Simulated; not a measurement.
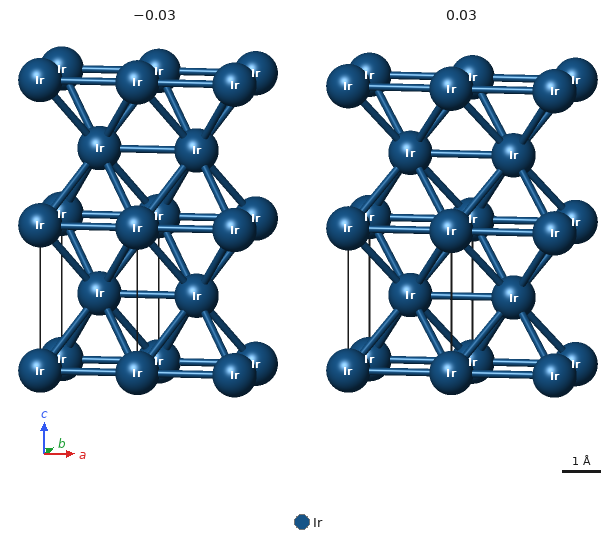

A crystal of Ir (set up in Fm-3m), under uniaxial strain along a (b, c relaxed, atoms fixed by symmetry), with energies (extrapolated to zero smearing) counted from the relaxed crystal, which is the row at zero; the cubic crystal is set up in a tetragonal cell with a = a(cubic)/√2 and c = a(cubic). The picture shows the first and the last member. A ball-and-stick model of the cell of the calculation, repeated 2 × 1 × 2 with one cell outlined, seen slightly off an axis.

Computed with an electronic-structure code: DFT PBEsol, scalar-relativistic, plane waves, PAW. Settings: plane-wave cutoff 420 eV; k-point mesh 20 × 20 × 14; occupations gaussian; smearing width 0.1 eV; no spin polarisation; force threshold 0.008 eV/Å.

```
strain  energy (meV/atom)  a (Å)  b (Å)  c (Å)
 −0.03              27.95  2.627  2.716  3.872
 −0.02                  ?      ?      ?      ?
 −0.01               2.84  2.681  2.711  3.844
   0.0               0.00  2.708  2.708  3.830
  0.01               2.75  2.735  2.705  3.817
  0.02              10.46  2.762  2.703  3.804
  0.03              22.50  2.790  2.700  3.790
```

Question: Estimate the missing row from the others, and compare with the calculation.

Answer: A parabola through three neighbouring rows (−0.03, −0.01, 0.0) gives, with Lagrange weights, (0.3333)(27.95) + (1.0000)(2.84) + (−0.3333)(0.00) = 12.16 meV/atom. The calculation gives 11.92 meV/atom (a = 2.654 Å, b = 2.713 Å, c = 3.858 Å). The estimate is 0.24 meV/atom too high. From the first member to the last: Ir–Ir 2.627 → 2.790 Å, Ir–Ir 2.716 → 2.700 Å, Ir–Ir 2.705 → 2.713 Å.

The whole series:

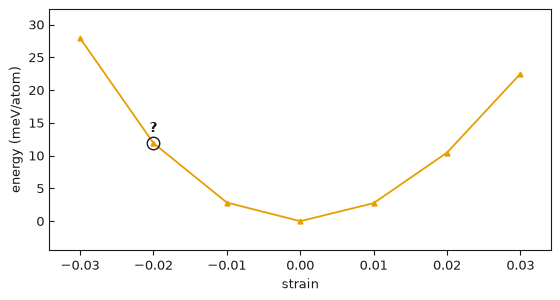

Whether another phase lies lower wasn't checked.

Wall-clock times with 2 atoms in the input, where recorded: PBEsol single point, 11 s; PBEsol cell relaxation (6 runs), 93 s to 2 min each. They ran on one thread of Arm Neoverse V2. Launch command: `dft run input.yaml --threads 1 --pin off --max-ram 2560MiB --backend cpu --events-out ev --progress --plain --runs-dir out`. The times give a sense of scale, and aren't a controlled comparison. The hosts were shared, so the times are rough. The program was a development build.
